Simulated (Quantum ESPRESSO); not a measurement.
## Energy of SiO$_{2}$ along an even scaling of the cell

System: SiO$_{2}$ (12 atoms in the cell).
Method: Kohn-Sham DFT of a periodic cell, PBE, SSSP 1.3 efficiency PBE, no spin polarisation (Quantum ESPRESSO 7.5).

The 7 runs differ only in the geometry, by an even scaling of the cell at fixed fractional positions. The structure derives from a Materials Project entry.

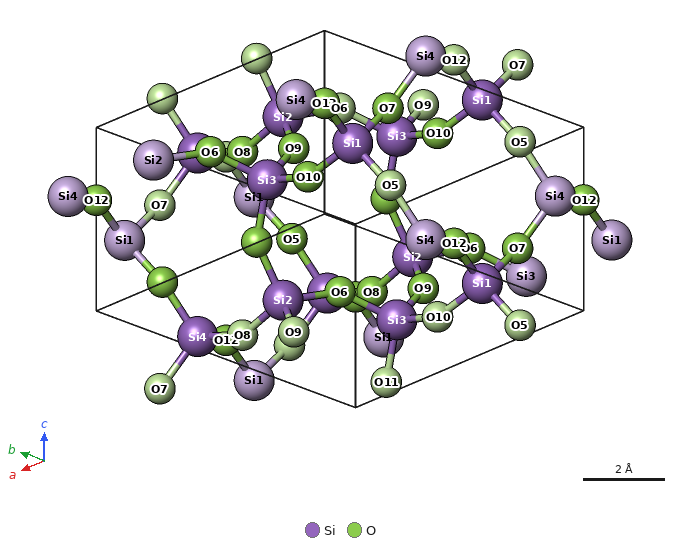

Figure 1. The structure of run 4 (ball-and-stick view of the cell 2 times as large as that of the calculation, set on its symmetry axes, seen at an oblique angle; neighbours outside the cell are drawn fainter; atoms are numbered from 1 in the order of the input).

**Input of run 4**
```
&CONTROL
  calculation = 'scf'
  prefix = 'pwscf'
  outdir = './tmp'
  pseudo_dir = './pseudo'
  tprnfor = .true.
  tstress = .true.
  disk_io = 'nowf'
/
&SYSTEM
  ibrav = 0
  nat = 12
  ntyp = 2
  ecutwfc = 55
  ecutrho = 440
  nbnd = 43
  occupations = 'smearing'
  smearing = 'fd'
  degauss = 0.00367493
/
&ELECTRONS
  conv_thr = 2.4d-09
  electron_maxstep = 120
  mixing_beta = 0.5
/
ATOMIC_SPECIES
Si    28.0850 Si.pbe-n-rrkjus_psl.1.0.0.UPF
O     15.9990 O.pbe-n-kjpaw_psl.0.1.UPF
CELL_PARAMETERS angstrom
   8.2770600300    0.0000000000    0.0000000000
   0.0000000000    4.4043379700    2.4810154021
   0.0000000000   -4.4043379700    2.4810154021
ATOMIC_POSITIONS crystal
Si     0.0626709400    0.6597634300    0.3313265200
Si     0.5626709400    0.3313265200    0.6597634300
Si     0.4373290600    0.6597634300    0.3313265200
Si     0.9373290600    0.3313265200    0.6597634300
O      0.9566802700    0.9680721200    0.5346744700
O      0.5000000000    0.3965832200    0.3965832200
O      0.0433197300    0.5346744700    0.9680721200
O      0.7500000000    0.4263874800    0.7387680100
O      0.4566802700    0.5346744700    0.9680721200
O      0.2500000000    0.7387680100    0.4263874800
O      0.5433197300    0.9680721200    0.5346744700
O      0.0000000000    0.3965832200    0.3965832200
K_POINTS automatic
4 6 6 0 0 0
```

Command:
```bash
OMP_NUM_THREADS=1 mpirun -n 2 pw.x -nk 2 -in pw.in > pw.out
```

Run 5 differs from it as follows:
```diff
-   8.2770600300    0.0000000000    0.0000000000
-   0.0000000000    4.4043379700    2.4810154021
-   0.0000000000   -4.4043379700    2.4810154021
+   8.3318765946    0.0000000000    0.0000000000
+   0.0000000000    4.4335066212    2.4974464465
+   0.0000000000   -4.4335066212    2.4974464465
```

**Results, with one run withheld**

```csv
run,volume per atom (Å³),"free energy per atom, from the lowest run given (meV)",pressure (GPa),gap on the mesh (eV)
1,14.170,67.51,16.98,6.10
2,14.471,39.47,12.52,6.01
3,14.773,19.42,8.49,5.91
4,15.074,6.62,4.84,5.80
5,15.376,?,?,?
6,15.677,0.00,−1.45,5.58
7,15.979,5.02,−4.16,5.45
```

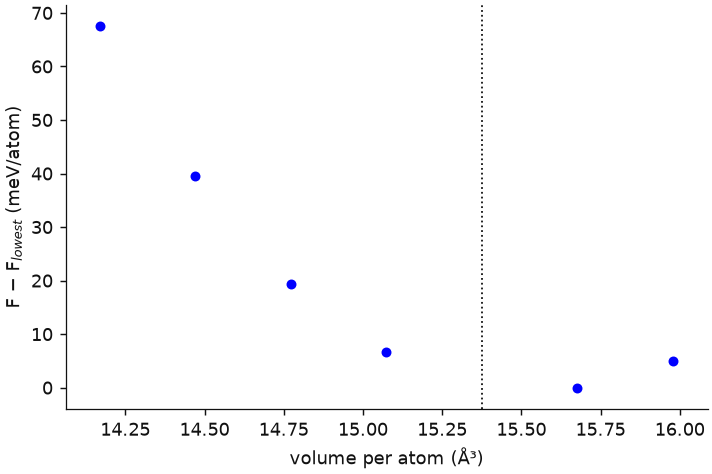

Figure 2. Free energy per atom of the runs given; the dotted line marks run 5.

Fit the runs given and predict run 5.

A cubic polynomial in V^(−2/3) (the Birch–Murnaghan form), fitted to the 6 runs given, misses them by at most 0.01 meV per atom. With x = V^(−2/3) − 0.16440 Å⁻², it reads F = 9.0638 + 4998.4 x + 6.5225e+05 x² + 3.5055e+05 x³ (meV per atom). At run 5 it gives 0.35 meV per atom, and the run itself gives 0.35. The slope of the fit gives a pressure −dF/dV of 1.70 GPa there, and the run prints 1.54 GPa. The two needn't agree exactly: the fit is approximate, and the printed stress carries an error of its own. The fit has its minimum at 15.544 Å³ per atom, where V d²F/dV² gives 153 GPa. Cell shape and fractional positions are held, so this is the stiffness under even scaling; the relaxed bulk modulus wasn't computed. The gap on the mesh goes, without turning, from 6.10 eV in run 1 to 5.45 eV in run 7; run 5 has 5.69 eV. These are gaps of this functional on this mesh, which can miss the band edges; they aren't the measured gap.

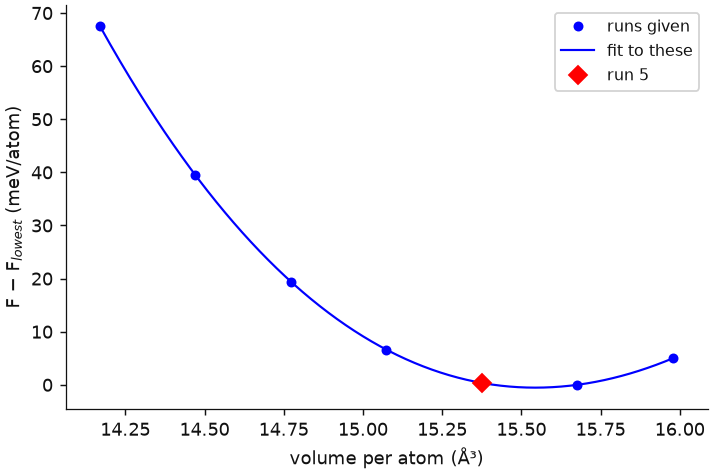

Figure 3. The fit and the withheld run.

**Some lines of the output (run 5)**
```
[...]
     total energy              =    -380.28438383 Ry
     total energy              =    -380.30565719 Ry
     total energy              =    -380.31292740 Ry
     total energy              =    -380.31423442 Ry
     total energy              =    -380.31426912 Ry
     total energy              =    -380.31442724 Ry
     total energy              =    -380.31442923 Ry
     total energy              =    -380.31442918 Ry
     total energy              =    -380.31442910 Ry
     the Fermi energy is     4.7812 ev
!    total energy              =    -380.31442918 Ry
     The total energy is F=E-TS. E is the sum of the following terms:
     Computing stress (Cartesian axis) and pressure
          total   stress  (Ry/bohr**3)                   (kbar)     P=       15.39
```

Timing: 7 timed runs behind this (PBE single point; inputs of 12 atoms) took 75 s to 8.3 min of wall time each (median 90 s), on 1 to 2 threads or MPI ranks of AMD EPYC 7R43 (Zen 3) or AMD EPYC 9R45 (Zen 5). The hosts were shared, so the times are rough.
